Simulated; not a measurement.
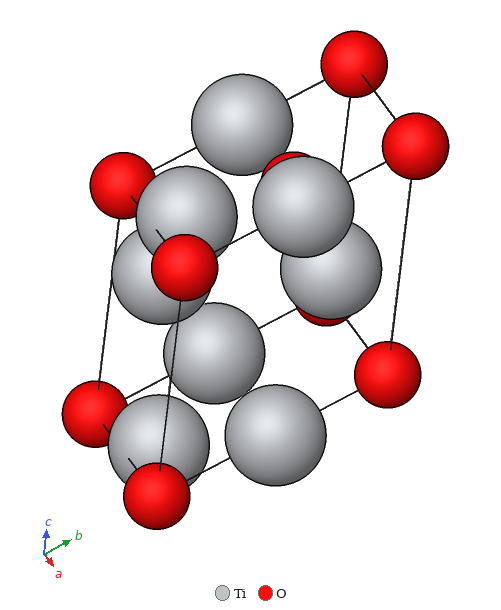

A spheres-only rendering, viewed from a general direction. Lines trace the edges of the unit cell.

Ti4O3, a = 4.19 Å, b = 4.23 Å, c = 4.94 Å, α = 66.83°, β = 67.32°, γ = 89.31°.

Theory: DFT PBEsol, scalar-relativistic, plane waves, PAW. Numerical settings: 420 eV cutoff, k-points about 0.15 Å⁻¹ apart, Gaussian smearing of 0.15 eV, no spin polarisation.

**Metal or not?**

No gap: in this calculation bands cross the Fermi level.

**Which way would the volume go on relaxing?**

The computed pressure is 82.1 GPa (compressed: it would expand). The stress isn't hydrostatic: its largest component is 127.9 GPa in size.

The structure was taken from a structure listed in the Materials Project. The cell was then strained or its atoms displaced on purpose. It went into a calculation with the program.

At this level of theory the cell isn't at rest (compressed, at 82 GPa and force components up to 29.9 eV/Å), so its distances can differ from those at equilibrium, the more so the softer the solid.

Time and hardware: the PBEsol single point behind this (7 atoms in its input) took 1.7 min of wall time on 2 threads of Intel Xeon 6975P-C (Granite Rapids), with a peak memory of 2.7 GiB. The host was shared, and the program was a development build.
